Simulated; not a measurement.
Consider Cu$_{3}$N.

The calculation's input:

```
crystal:
  lattice:
    - [3.8272904603, 0.0, 0.0]
    - [0.0, 3.8272904603, 0.0]
    - [0.0, 0.0, 3.8272904603]
  atoms:
    - { symbol: Cu, position: [0.5, 0.0, 0.0] }
    - { symbol: Cu, position: [0.0, 0.5, 0.0] }
    - { symbol: Cu, position: [0.0, 0.0, 0.5] }
    - { symbol: "N", position: [0.0, 0.0, 0.0] }
basis:
  ecutwfc: 420
kpoints:
  mp_grid: { grid: [10, 10, 10] }
hamiltonian:
  xc: lda
scf:
  occupations: { method: gaussian, width: 0.01 }
output:
  forces: true
  stress: true
  eigenvalues: true
  write_density: true
  write_potential: true
  elf: true
  volumetric_format: npy
relax:
  adjacent_minimum: "off"
  f_tol: 0.005
  max_steps: 50
  cell: { stress_tol: 0.05 }
```

Run with:

```sh
dft run input.yaml --threads 1 --pin off --max-ram 2560MiB --backend cpu --events-out ev --progress --plain --runs-dir out
```

Below, planes, directions and counts refer to the conventional cell (a = 3.72 Å, b = 3.72 Å, c = 3.72 Å, α = 90.00°, β = 90.00°, γ = 90.00°).

The fields are those of the run's last geometry, not of the input's.

Space group Pm-3m; computed without spin polarisation.

Level of theory: DFT LDA, scalar-relativistic, plane waves, PAW.

Q: What will maps of the valence pseudo-density and electron localisation function show?

A: Cu–N (1.86 Å): ρ at the midpoint is about 0.88 e/Å³; the ELF peaks at about 0.80 in the valence shell of N, 0.6 Å from its nucleus, and is about 0.30 at the midpoint.

Q: Does the calculation make it a metal, or give it a gap?

A: It has no gap at the Fermi level in this calculation; for some compounds with open d or f shells that is a failure of the functional, or of the magnetic order tried, and not a property.

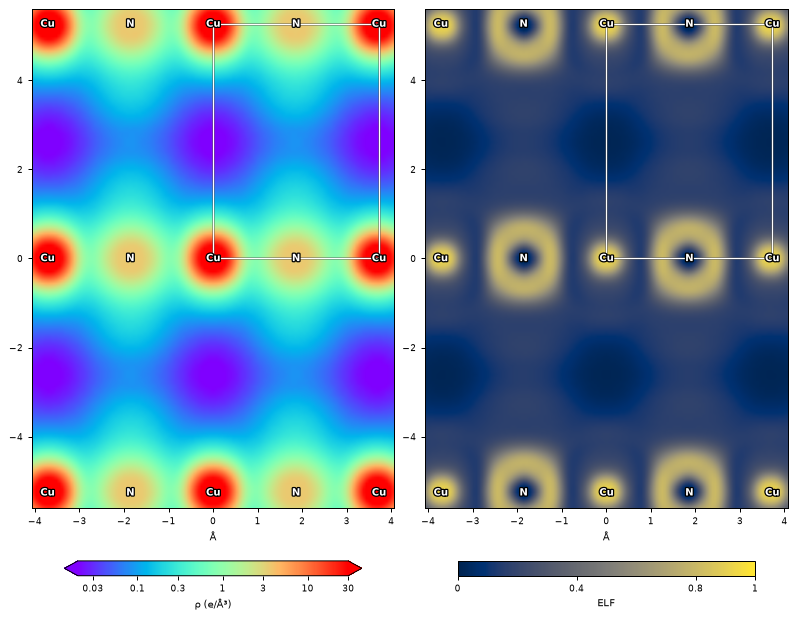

Computed valence pseudo-density and electron localisation function on the (011) plane of the conventional cell, in this order. 

The LDA cell relaxation behind this (4 atoms in its input) took 29 s on one thread of Intel Xeon 6975P-C (Granite Rapids), with a peak memory of 0.44 GiB. The host was shared with other jobs. The program was a development build.
